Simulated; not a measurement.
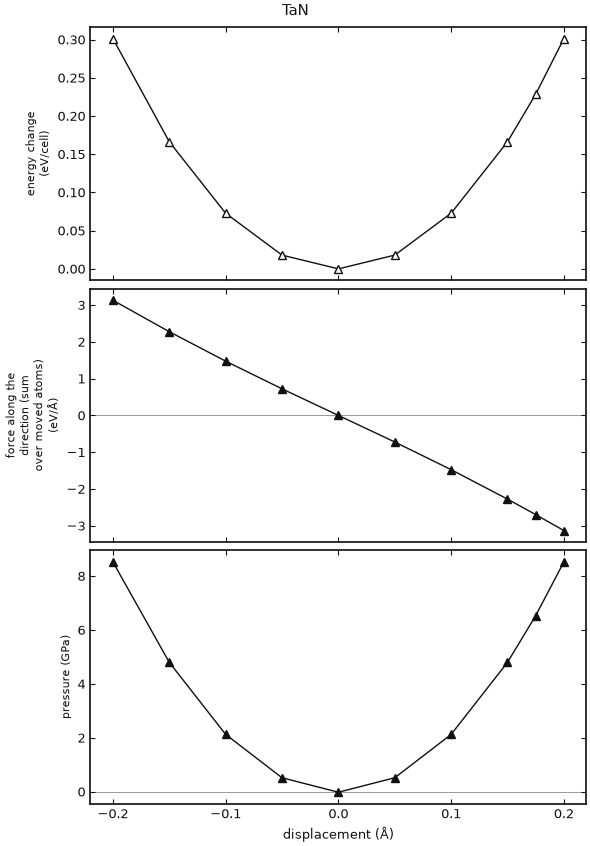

The plot gives the computed energy change, force along the direction (sum over moved atoms) and pressure against displacement for TaN, space group P-6m2 (No. 187).

Starting cell:
```xyz
2
Lattice="2.9362 0.0000 0.0000 -1.4681 2.5428 0.0000 0.0000 0.0000 2.8846" Properties=species:S:1:pos:R:3 pbc="T T T"
Ta    0.0000    1.6952    1.4423
N     0.0000    0.0000    0.0000
```

Calculation: all atoms of one element of a crystal moved along a line, all else fixed, by plane-wave density functional theory with PAW datasets, free energies less that of the undisturbed cell, pressure positive in compression; scalar-relativistic. Level: r2SCAN, no spin polarisation.

wave cutoff 500 eV; k mesh 24×24×20; occupations Gaussian; smearing width 0.15 eV; k shift (0, 0, 0) (mesh steps); start relaxed; moved element N; direction (0, 0, −1) (Cartesian unit vector).

The points at displacement −0.15, −0.05, 0.1 and 0.2 follow from computed ones by symmetry.

Is the starting structure at a minimum along this coordinate?

Yes: the energy rises on both sides of the starting structure, which is therefore a minimum along this path.

Read off the course of the force along the direction (sum over moved atoms).

It falls from 3.13 eV/Å at displacement −0.200 Å to −3.13 eV/Å at 0.200 Å, and changes sign near 0.000 Å.

The computed values:

```tsv
displacement (Å)	energy change (eV/cell)	force along the direction (sum over moved atoms) (eV/Å)	pressure (GPa)
-0.200	0.3013	3.13	8.521
-0.150	0.1663	2.28	4.797
-0.100	0.0728	1.48	2.125
-0.050	0.0180	0.72	0.517
0.000	0.0000	0.00	-0.019
0.050	0.0180	-0.72	0.517
0.100	0.0728	-1.48	2.125
0.150	0.1663	-2.28	4.797
0.175	0.2285	-2.70	6.528
0.200	0.3013	-3.13	8.521
```

Cost: 6 of the runs behind this (r2SCAN single point; inputs of 2 atoms) took 26 to 61 s of wall time each (median 53 s), on 1 to 2 threads of Intel Xeon Platinum 8259CL (Skylake/Cascade Lake). Launch command of the longest: `dft run input.yaml --threads 1 --pin off --max-ram 2560MiB --backend cpu --events-out ev --progress --plain --runs-dir out`. The hosts were shared, and the program was a development build.
